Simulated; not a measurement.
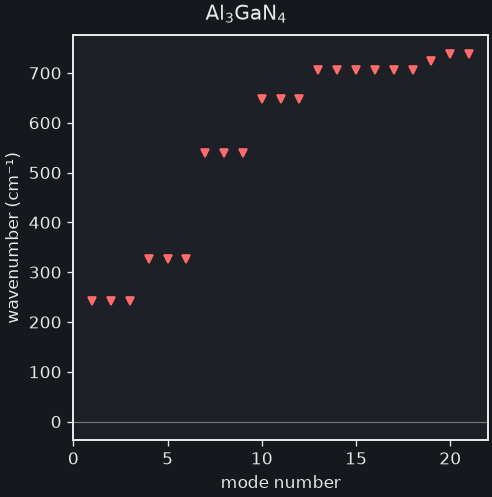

The figure shows the zone-centre optical phonon frequencies (the three acoustic modes are left out) for Al₃GaN₄, space group P-43m (No. 215).

The given structure:
```yaml
crystal:
  lattice:
    - [4.33989, 0.00000, 0.00000]
    - [0.00000, 4.33989, 0.00000]
    - [0.00000, 0.00000, 4.33989]
  atoms:
    - { symbol: Al, position: [0.50000, 0.50000, 0.00000] }
    - { symbol: Al, position: [0.50000, 0.00000, 0.50000] }
    - { symbol: Al, position: [0.00000, 0.50000, 0.50000] }
    - { symbol: Ga, position: [0.00000, 0.00000, 0.00000] }
    - { symbol: N, position: [0.74465, 0.74465, 0.25535] }
    - { symbol: N, position: [0.74465, 0.25535, 0.74465] }
    - { symbol: N, position: [0.25535, 0.74465, 0.74465] }
    - { symbol: N, position: [0.25535, 0.25535, 0.25535] }
```

Computed with an electronic-structure code: harmonic phonon frequencies at the zone centre with atoms at rest in the given cell, without the long-range term of polar modes, the three translations left out, imaginary frequencies are negative; plane waves with PAW datasets, Γ-centred k mesh. Level: PBEsol, no spin polarisation.

- wave cutoff: 420 eV
- k mesh: 6×6×6
- occupations: fixed
- pressure: 10 GPa
- phonon method: linear response

Question: Are there unstable modes?

Answer: No frequency is imaginary, so the structure is stable to these displacements (zone-boundary modes weren't tested here).

Question: Where does the highest mode lie?

Answer: The highest mode lies at 738.7 cm⁻¹ (without the field of polar modes).

The PBEsol phonon run behind this took 78 s of wall time on 2 threads of Intel Xeon Platinum 8488C (Sapphire Rapids), with a peak memory of 1.4 GiB. Command: `dft run input.yaml --threads 2 --pin off --max-ram 6144MiB --backend cpu --events-out ev --progress --plain --runs-dir out`. The host was shared, so the time is rough. The program was a development build.
